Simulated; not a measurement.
# MgZnO2: what the fields show

The calculation's input:

```
crystal:
  lattice:
    - [3.3218260456, 0.0, 0.0]
    - [-1.6609130228, 2.8767857425, 0.0]
    - [0.0, 0.0, 10.257063605]
  atoms:
    - { symbol: Mg, position: [0.3333333333, 0.6666666667, 0.003091622] }
    - { symbol: Mg, position: [0.6666666667, 0.3333333333, 0.253091622] }
    - { symbol: O, position: [0.3333333333, 0.6666666667, 0.199208378] }
    - { symbol: O, position: [0.6666666667, 0.3333333333, 0.449208378] }
    - { symbol: Zn, position: [0.3333333333, 0.6666666667, 0.503091622] }
    - { symbol: Zn, position: [0.6666666667, 0.3333333333, 0.753091622] }
    - { symbol: O, position: [0.3333333333, 0.6666666667, 0.699208378] }
    - { symbol: O, position: [0.6666666667, 0.3333333333, 0.949208378] }
basis:
  ecutwfc: 420
kpoints:
  mp_grid: { grid: [12, 12, 4] }
hamiltonian:
  xc: pbe
scf:
  occupations: { method: gaussian, width: 0.02 }
output:
  forces: true
  stress: true
  eigenvalues: true
  populations: true
  write_density: true
  write_potential: true
  elf: true
  volumetric_format: npy
relax:
  adjacent_minimum: "off"
  f_tol: 0.01
  max_steps: 45
  cell: { stress_tol: 0.05 }
```

Launched as:

```sh
dft run input.yaml --threads 2 --pin off --max-ram 5120MiB --backend cpu --events-out ev --progress --plain --runs-dir out
```

Below, planes, directions and counts refer to the conventional cell (a = 3.30 Å, b = 3.30 Å, c = 10.43 Å, α = 90.00°, β = 90.00°, γ = 120.00°).

The fields are those of the relaxed geometry.

Space group P3m1; a cell that goes back to a database of computed crystals (as listed there, or changed since), not necessarily the ambient phase.

All numbers below come from DFT PBE, scalar-relativistic, plane waves, PAW.

The density is the valence pseudo-density of a PAW calculation; it isn't the true density close to the nuclei.

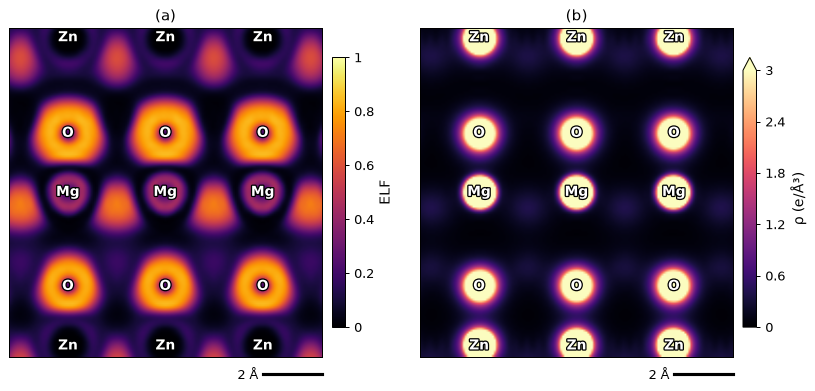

Figure 1. (a) electron localisation function; (b) valence charge density (pseudo) on the (010) plane of the conventional cell.

> What does the map show?

- The section cuts through Mg, O and Zn sites.
- Mg–O (2.00 Å): the density is about 0.43 e/Å³ at the midpoint; the ELF peaks at about 0.85 in the valence shell of O, 0.7 Å from its nucleus, and is about 0.35 at the midpoint: a closed-shell, largely ionic contact.
- Zn–O (2.02 Å): ρ at the midpoint is about 0.54 e/Å³; the ELF peaks at about 0.85 in the valence shell of O, 0.6 Å from its nucleus, and is about 0.25 at the midpoint; no localised pair shows between them.
- Between the atoms the lowest density in this plane is 0.03 e/Å³.

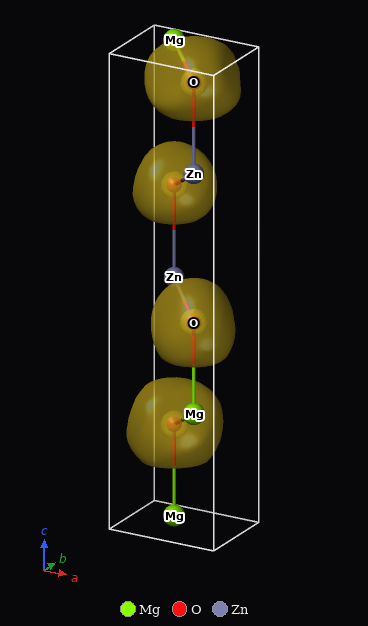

Figure 2. Isosurface of the ELF at 0.6 (yellow), seen slightly off an axis. Only the valence region is drawn (cores and ρ < 0.01 e/Å³ removed). Sticks mark near contacts.

> Describe the localisation domains.

At this value the surface marks out four regions wrapped around O (the valence shell of each), counted in one cell of 8 atoms. Regions shared between cells count once. Profiles from the grid: Mg–O (1.98 Å): the ELF peaks at about 0.85 in the valence shell of O, 0.7 Å from its nucleus, and is about 0.35 at the midpoint; a largely ionic contact. Zn–O (2.00 Å): the ELF peaks at about 0.85 in the valence shell of O, 0.6 Å from its nucleus, and is about 0.25 at the midpoint; no localised pair shows between them.

> Does the calculation make it a metal, or give it a gap?

It is gapped, with a Kohn–Sham gap of 1.6 eV at the computed k-points (the band edges may lie off the mesh, which would make the gap smaller).

Time and hardware: the PBE cell relaxation behind this (8 atoms in its input) took 2.5 min on 2 threads of Arm Neoverse V1, with a peak memory of 0.51 GiB. The host was shared with other jobs. The program was a development build.
